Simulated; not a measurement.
MoIr (slab)

The calculation's input:

```
crystal:
  lattice:
    - [2.7733909877, 0.0, 0.0]
    - [0.0, 4.8429628192, 0.0]
    - [0.0, 0.0, 26.1393993217]
  atoms:
    - { symbol: Mo, position: [0.0, 0.1705233365, 0.2869231962] }
    - { symbol: Ir, position: [0.5, 0.6754605237, 0.2869231962] }
    - { symbol: Mo, position: [0.0, 0.8294766635, 0.3721539177] }
    - { symbol: Ir, position: [0.5, 0.3245394763, 0.3721539177] }
    - { symbol: Mo, position: [0.0, 0.1705233365, 0.4573846392] }
    - { symbol: Ir, position: [0.5, 0.6754605237, 0.4573846392] }
    - { symbol: Mo, position: [0.0, 0.8294766635, 0.5426153608] }
    - { symbol: Ir, position: [0.5, 0.3245394763, 0.5426153608] }
    - { symbol: Mo, position: [0.0, 0.1705233365, 0.6278460823] }
    - { symbol: Ir, position: [0.5, 0.6754605237, 0.6278460823] }
    - { symbol: Mo, position: [0.0, 0.8294766635, 0.7130768038] }
    - { symbol: Ir, position: [0.5, 0.3245394763, 0.7130768038] }
basis:
  ecutwfc: 420
kpoints:
  mp_grid: { grid: [12, 7, 1] }
hamiltonian:
  xc: pbe
scf:
  occupations: { method: gaussian, width: 0.1 }
output:
  forces: true
  eigenvalues: true
  write_density: true
  write_potential: true
  elf: true
  volumetric_format: npy
relax:
  adjacent_minimum: "off"
  f_tol: 0.02
  max_steps: 60
efield:
  axis: 3
  dipole_correction: true
  ramp_width: 0.04
```

Launched as:

```sh
dft run input.yaml --threads 4 --pin off --max-ram 10240MiB --backend cpu --events-out ev --progress --plain --runs-dir out
```

The fields are those of the run's last geometry, not of the input's.

Computed without spin polarisation.

Computed with DFT PBE, scalar-relativistic, plane waves, PAW.

### Predict the valence pseudo-density and electron localisation function between the atoms.

Mo–Ir (2.76 Å): the density is about 0.4 e/Å³ at the midpoint; the ELF is about 0.35 at the midpoint.

### Does the calculation give a band gap?

It has no gap at the Fermi level in this calculation.

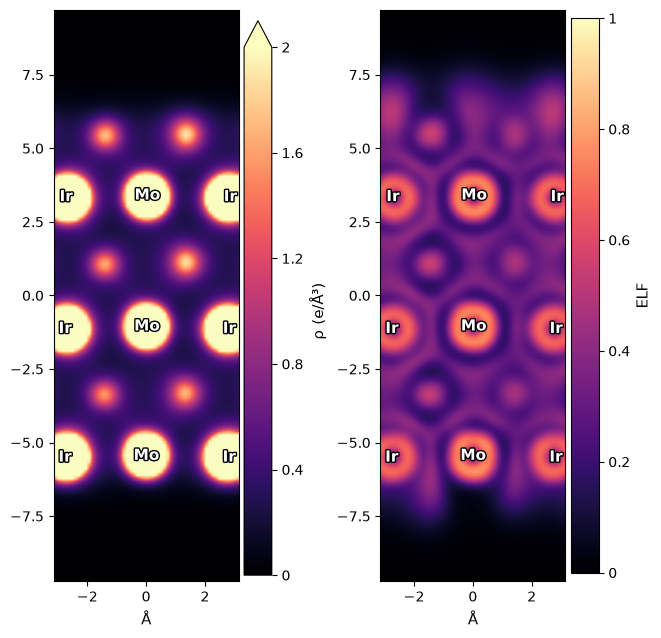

Computed valence pseudo-density and electron localisation function on the (11̄0) plane of the calculation cell, a cut from vacuum to vacuum, in this order. Atoms just off the plane (Mo, 0.8 Å away and Ir, 0.8 Å away) can leave unmarked features too.

The density is the valence pseudo-density of a PAW calculation; it isn't the true density close to the nuclei.

Time and hardware: the PBE relaxation behind this (12 atoms in its input) took 4.7 min on 4 threads of Arm Neoverse V1, with a peak memory of 1.6 GiB. The host was shared, and the program was a development build.
